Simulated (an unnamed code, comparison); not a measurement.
System: SnS₂ (trigonal layered), space group P-3m1 (No. 164).

Calculation (unnamed code): density functional and related methods for the ideal system with static nuclei, beside a published experiment.

```
             setting       value
measurement pressure  0.0001 GPa
```

The measurement: single-crystal XRD; single crystal, literature data.

Settings: LDA: 420 eV, k mesh 9×9×6, own relaxed cell; PBE+D3(BJ): 420 eV, k mesh 9×9×6, own relaxed cell; PBE: 420 eV, k mesh 9×9×6, own relaxed cell; PBEsol: 420 eV, k mesh 12×12×6, own relaxed cell; HSE06: 420 eV, k mesh 6×6×4, own relaxed cell.

Describe the result: the lattice constant c (P-3m1, standard setting, hexagonal axes) by several levels of theory beside the measured value. The cases: LDA; PBE+D3(BJ); PBE; PBEsol; HSE06.

The measured value is 5.8934 ± 0.0011 Å. Nearest: PBE+D3(BJ). From nearest to farthest: PBE+D3(BJ) 5.806 (−1.5 %); PBEsol 6.070 (+3.0 %); LDA 5.701 (−3.3 %); HSE06 6.820 (+16 %); PBE 6.945 (+18 %) (values in Å). The measurement lies within the span of the levels: LDA falls short and PBE overshoots, the usual pattern of over- and underbinding; PBE lacks the dispersion attraction, which the corrected levels supply.

```csv
source,lattice constant (Å)
LDA,5.701
PBE+D3(BJ),5.806
PBE,6.945
PBEsol,6.070
HSE06,6.820
measured,5.893
```

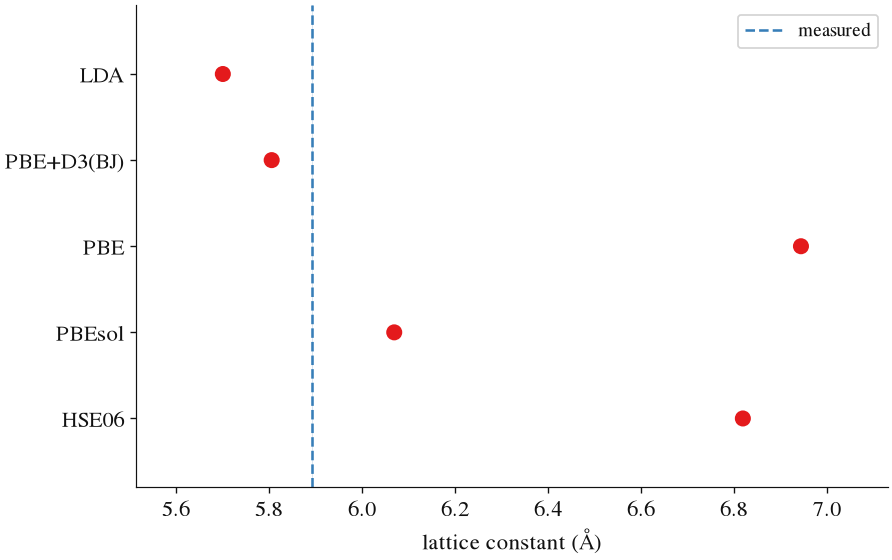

Caveats: measured value quoted from an earlier experiment; about the measurement and the calculation: same layer-stacking lattice constant of the same 2T phase; measured at ambient conditions, computed for static nuclei; runs made as convergence tests (coarser mesh, lower cutoff, thinner slab) are left out here.

Notes kept with the whole set of runs made for this paper; some concern runs or levels that aren't shown here:
- Warning in the output of PBE+D3(BJ), cutoff lowered to 240 eV probe on 6×6×4, PBE+D3(BJ), cutoff lowered to 240 eV relax on 9×9×6, PBE+D3(BJ), cutoff lowered to 240 eV tight on 9×9×6: Warning: basis.ecutwfc = 240 eV is below the records' recommended 420 eV, and the density's cutoff is lower with it unless basis.ecutrho_ratio is high enough to keep the records' density cutoff: compare with a run at a higher cutoff
- The levels marked 'coarse k mesh' or 'cutoff lowered' are unconverged on purpose, to show what the saving costs.
- The runs used are flagged as follows: the cutoff lies below the one recommended for the datasets (PBE+D3(BJ), cutoff lowered to 240 eV probe on 6×6×4, PBE+D3(BJ), cutoff lowered to 240 eV relax on 9×9×6, PBE+D3(BJ), cutoff lowered to 240 eV tight on 9×9×6).
- A check of the database entry that serves as start cell says: differs from other determinations; not checked by hand. It is no reference to that extent; relaxed levels don't depend on it.
- No r2SCAN level is shown for this crystal: those runs are withheld from this collection, and values built on them are left out with them.

Timing: 17 of the runs behind this (unnamed code; inputs of 3 atoms) took 1.3 s to 3.6 min of wall time each (median 19 s), on 1 to 4 threads of various Arm Neoverse and Intel Xeon processors. Of these: PBE+D3(BJ) single point (2 runs), 1.3 to 1.9 s each on one thread; PBEsol single point, 1.7 s on one thread; LDA cell relaxation (2 runs), 10 to 19 s each on 2 threads; PBE+D3(BJ) cell relaxation (5 runs), 8 to 56 s each on one thread; PBE cell relaxation, 31 s on 2 threads; HSE06 cell relaxation (2 runs), 37 s to 3.6 min each on 4 threads. Launch command of the longest: `dft run input.yaml --threads 4 --pin off --max-ram 10240MiB --backend cpu --events-out ev --progress --plain --runs-dir out`. The times give a sense of scale, and aren't a controlled comparison. The hosts were shared with other jobs. The unnamed code was a development build.
